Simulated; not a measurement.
## A series of single points on Al

System: Al (2 atoms in the cell).
Method: DFT PBE, scalar-relativistic, plane waves, PAW, no spin polarisation.

The 7 runs differ only in the geometry, by a shift of atoms along one path in a fixed cell. The shift s is measured from run 4: Al1 moves along the Cartesian direction (−0.58, −0.58, 0.58), and Al2 with it in fixed proportion. The structure derives from an entry of the Crystallography Open Database.

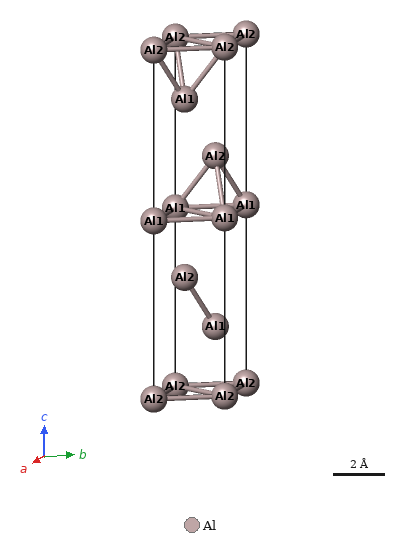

Figure 1. The structure of run 4 (ball-and-stick view of the cell 3 times as large as that of the calculation, set on its symmetry axes, seen slightly off an axis; atoms are numbered from 1 in the order of the input).

## Input of run 4
```yaml
crystal:
  lattice:
    - [0.0, -2.02398, -2.02398]
    - [-2.02398, 0.0, -2.02398]
    - [2.02398, 2.02398, -4.04796]
  atoms:
    - { symbol: Al, position: [0.5053434587, 0.5053434587, 0.4839544112] }
    - { symbol: Al, position: [-0.0053434587, -0.0053434587, 0.0160455888] }
basis:
  ecutwfc: 420
kpoints:
  mp_grid: { grid: [18, 18, 20] }
hamiltonian:
  xc: pbe
scf:
  occupations: { method: gaussian, width: 0.15 }
output:
  forces: true
  stress: true
  eigenvalues: true
```

Command:
```bash
dft run input.yaml --threads 2 --pin off --max-ram 5120MiB --backend cpu --events-out ev --progress --plain --runs-dir out
```

Lattice vectors (Å) and fractional positions of run 4:
```
   0.000000   -2.023980   -2.023980
  -2.023980    0.000000   -2.023980
   2.023980    2.023980   -4.047960
Al  0.505343  0.505343  0.483954
Al -0.005343 -0.005343  0.016046
```

Run 3 differs from it as follows:
```diff
-    - { symbol: Al, position: [0.5053434587, 0.5053434587, 0.4839544112] }
-    - { symbol: Al, position: [-0.0053434587, -0.0053434587, 0.0160455888] }
+    - { symbol: Al, position: [0.5026717293, 0.5026717293, 0.4919772056] }
+    - { symbol: Al, position: [-0.0026717293, -0.0026717293, 0.0080227944] }
```

## Results, with one run withheld

```csv
run,shift s of Al1 (Å),"free energy per atom, from the lowest run given (meV)",pressure (GPa),force along the path (eV/Å)
1,−0.3750,507.10,14.71,8.418
2,−0.2250,87.52,3.17,3.226
3,−0.0375,?,?,?
4,0.0000,0.00,0.47,−1.503
5,0.0375,35.71,1.58,−2.318
6,0.1125,157.50,5.27,−4.265
7,0.1500,248.60,7.90,−5.481
```

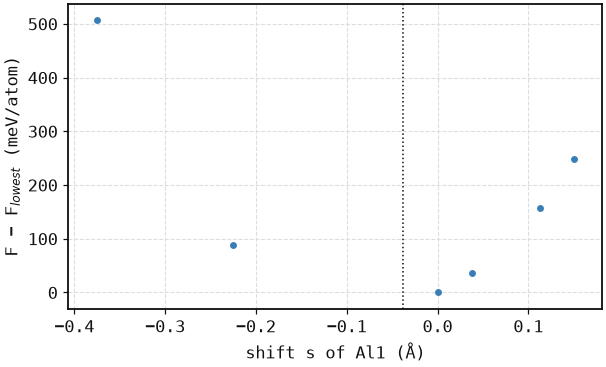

Figure 2. Free energy per atom of the runs given; the dotted line marks run 3.

What should run 3 give?

A cubic polynomial in the coordinate, fitted to the 6 runs given, misses them by at most 4.66 meV per atom. With x = s + 0.0500, it reads F = −34.209 + 333.8 x + 5638 x² − 1573.2 x³ (meV per atom). At run 3 it gives −29.16 meV per atom, and the run itself gives −20.96. The slope of the fit gives a force −dF/ds of −0.948 eV/Å along the path (summed over the atoms that move), and the printed forces give −0.740 eV/Å. The fit has its minimum at s = −0.0792 Å.

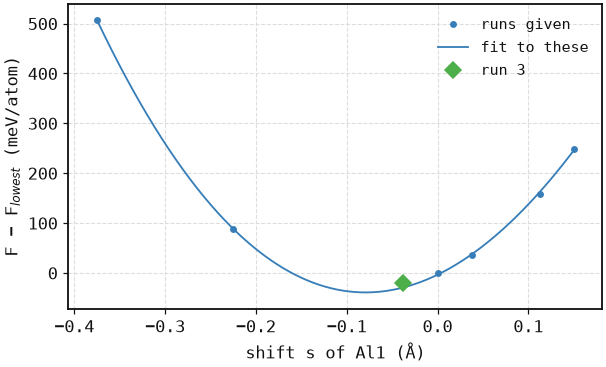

Figure 3. The fit and the withheld run.

## Output, shortened to warnings, some set-up lines, iterations and results (run 3)
```
Warning: the atoms were moved onto the symmetric positions of the space group found under crystal.symmetry.tolerance 1.0e-5 (fractional; no operation is sought that the atoms, as they stand in a round, miss by more than twice it, and no atom is moved by as much as it), and the run uses the moved positions. Before a round's move an operation carried an atom to 2.18e-5 Å from where it should land, …
Warning: crystal.symmetry: narrowed to the stabiliser of the k-point mesh — unitary ops 12 → 4; excluded 8 operations that carry a point of the 18×18×20 mesh (shift [0, 0, 0]) off the mesh (the run samples exactly the mesh kpoints.mp_grid names, as under crystal.symmetry.detect: false, and its converged state has the mesh's symmetry, not the crystal's; ε∞, the Born charges and the force constants …
Basis set: ecut = 420 eV, 663 PW (Γ), exchange–correlation on 40×40×72 points (8 copies of the dense FFT grid, shifted against one another)
Symmetry: 4 space group operations
k-points: 1721 of 6480
Initial density: superposition of atomic densities (neutral atoms: chi_scale 0, normalization atom), corrected by the library's trained network
[...]
SCF iter   1: F=—  HF=-1074.993550 eV  |F-HF|=—  |Δ(HF+E_count)|=         —  Δρ=4.67e-4  dr2=2.14e-5  ethr=1.77e-3  ⟨swp⟩=5.0  Hψ=94824  notcnv=0
SCF iter   2: F=—  HF=-1074.993687 eV  |F-HF|=—  |Δ(HF+E_count)|=   1.37e-4  Δρ=2.65e-4  dr2=7.57e-6  ethr=3.56e-7  ⟨swp⟩=1.9  Hψ=28779  notcnv=0
SCF iter   3: F=—  HF=-1074.993708 eV  |F-HF|=—  |Δ(HF+E_count)|=   2.19e-5  Δρ=2.04e-5  dr2=2.74e-7  ethr=1.26e-7  ⟨swp⟩=2.0  Hψ=16987  notcnv=0
SCF iter   4: F=-1074.993708 eV  HF=-1074.993708 eV  |F-HF|=7.29e-8  |Δ(HF+E_count)|=   4.83e-8  Δρ=1.03e-5  dr2=9.84e-8  ethr=4.57e-9  ⟨swp⟩=1.9  Hψ=14910  notcnv=0
SCF iter   5: F=-1074.993708 eV  HF=-1074.993708 eV  |F-HF|=7.80e-10  |Δ(HF+E_count)|=   2.44e-8  Δρ=2.82e-6  dr2=1.36e-9  ethr=1.64e-9  ⟨swp⟩=1.9  Hψ=14627  notcnv=0
SCF iter   6: F=-1074.993708 eV  HF=-1074.993708 eV  |F-HF|=9.03e-11  |Δ(HF+E_count)|=  8.11e-10  Δρ=8.31e-7  dr2=1.18e-10  ethr=2.26e-11  ⟨swp⟩=1.5  Hψ=37955  notcnv=0
SCF 1 converged in 6 iterations: F = -1074.993708 eV  dr2 = 1.18e-10
SCF converged after 6 iterations
Free energy (F): -1074.993708 eV
Harris-Foulkes:  -1074.993708 eV  (|F-HF|=9.03e-11)
Internal energy: -1074.983515 eV  (E = F + TS)
E sigma→0 (E₀):  -1074.988612 eV
Entropy (-TS):   -0.010194 eV (-5.097 meV/atom)
Fermi energy:    7.874769 eV
--- Per-component energies (eV) ---
  E_band       = 20.884762
  E_kinetic    = 45.431217
  E_local      = 19.404536  (includes V_loc(G=0)·N_el)
  E_nonlocal   = 20.625535
  E_hartree    = 0.289444
  E_xc         = -79.410246
  E_vxc        = -57.843937  (∫ρ·V_xc dr)
  E_paw        = -934.663549  (= ΣΔE_a)
  E_vpaw       = -7.311465  (= ΣTr[D̂ρ^β])
  E_aug_tail   = -0.000004  (compensation charges beyond the density's cutoff)
  E_ewald      = -146.660447
  E_smearing   = -0.010194  (= −TS)
  E_closure    = 0.000000  (closes the sum)
  Σ components = -1074.993708   (vs F -1074.993708, Δ=0.00e0)
--- Forces (eV/Å), atoms counted from 1 ---
  atom   1  Al     0.21355595     0.21355595    -0.21365024
  atom   2  Al    -0.21355595    -0.21355595     0.21365024
  max |Σ_I F_I| component: 2.78e-17 eV/Å
--- Stress (GPa, compression-positive) ---
       -0.174344      -0.108389       0.143297
       -0.108389      -0.174344       0.143297
        0.143297       0.143297      -0.240527
  P = ⅓ Tr σ = -0.1964 GPa (-1.964 kbar)
```

The program warns: the structure was made exactly symmetric; the k-point mesh lowers the symmetry that the run can use.

Timing: 7 timed runs behind this (PBE single point; inputs of 2 atoms) took 28 to 31 s of wall time each (median 29 s), on 2 threads of Intel Xeon at 2.5 GHz (Skylake/Cascade Lake). The hosts were shared, so the times are rough. The program was a development build.
